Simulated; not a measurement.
Input of the run:

```
crystal:
  lattice:
    - [0.0, 4.101819, 4.101819]
    - [4.101819, 0.0, 4.101819]
    - [4.101819, 4.101819, 0.0]
  atoms:
    - { symbol: Na, position: [0.5, 0.5, 0.5] }
    - { symbol: Ba, position: [0.25, 0.25, 0.25] }
    - { symbol: Ba, position: [0.75, 0.75, 0.75] }
    - { symbol: Re, position: [0.0, 0.0, 0.0] }
    - { symbol: O, position: [0.776, 0.224, 0.224] }
    - { symbol: O, position: [0.224, 0.776, 0.224] }
    - { symbol: O, position: [0.224, 0.776, 0.776] }
    - { symbol: O, position: [0.776, 0.224, 0.776] }
    - { symbol: O, position: [0.224, 0.224, 0.776] }
    - { symbol: O, position: [0.776, 0.776, 0.224] }
  symmetry: { tolerance: 0.0003 }
kpoints:
  mp_grid: { grid: [6, 6, 6], shift: [0, 0, 0] }
  band_path:
    path:
      - [0.0, 0.0, 0.0]
      - [0.5, 0.0, 0.5]
      - [0.625, 0.25, 0.625]
      - [0.375, 0.375, 0.75]
      - [0.0, 0.0, 0.0]
      - [0.5, 0.5, 0.5]
      - [0.5, 0.25, 0.75]
      - [0.5, 0.0, 0.5]
    npoints: 8
magnetization:
  spin_polarized: false
scf:
  occupations: { method: fermi_dirac }
  lower_state_search: "off"
  max_iter: 200
hamiltonian:
  pseudopotentials: { kind: paw }
  xc: r2scan
basis:
  ecutwfc: 500
  fft_grid_basis: typed
output:
  forces: true
  stress: true
  eigenvalues: true
  bader: true
  populations: true
  elf: true
  write_potential: true
  volumetric_format: npy
  dos:
    e_range: [-12, 8]
    de: 0.05
    projected: { site_lists: { Ba: [Ba], Na: [Na], O: [O], Re: [Re] } }
checkpoint:
  read: saved_state
```

Predict the main features of the band structure. The path is Γ–X–U–K–Γ–L–W–X.

A semiconductor. The gap along this path is 2.58 eV, from the valence-band top at Γ to the conduction-band bottom at X; the smallest direct gap, at X, is only slightly larger at 2.63 eV. Three bands meet at the valence-band top at Γ: it is triply degenerate (spin aside). The direct gaps are 3.03 eV at K, 3.03 eV at U and 2.63 eV at X.

The atoms aren't at rest in this cell (largest force 1.5 eV/Å), so the relaxed material can differ. The cell is at 8 GPa in this functional. Spin-orbit coupling is left out, which matters for Re.

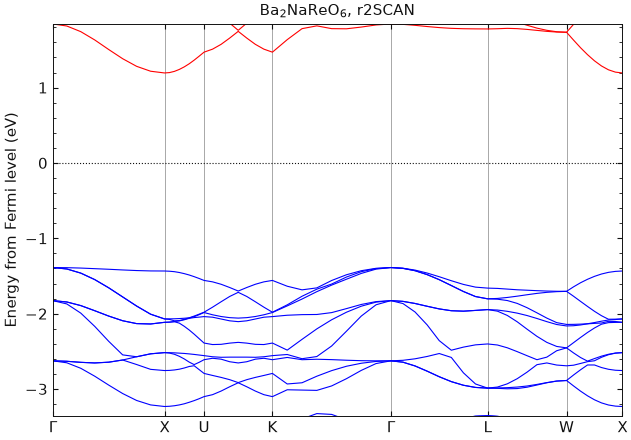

Band structure. Energies are counted from the Fermi level. The path runs straight from each named point to the next.

The picture comes from a calculation with the program.

Run time: the run behind this (10 atoms in its input) needed 89 s (wall time) on one thread (processor not recorded). The program was a development build.
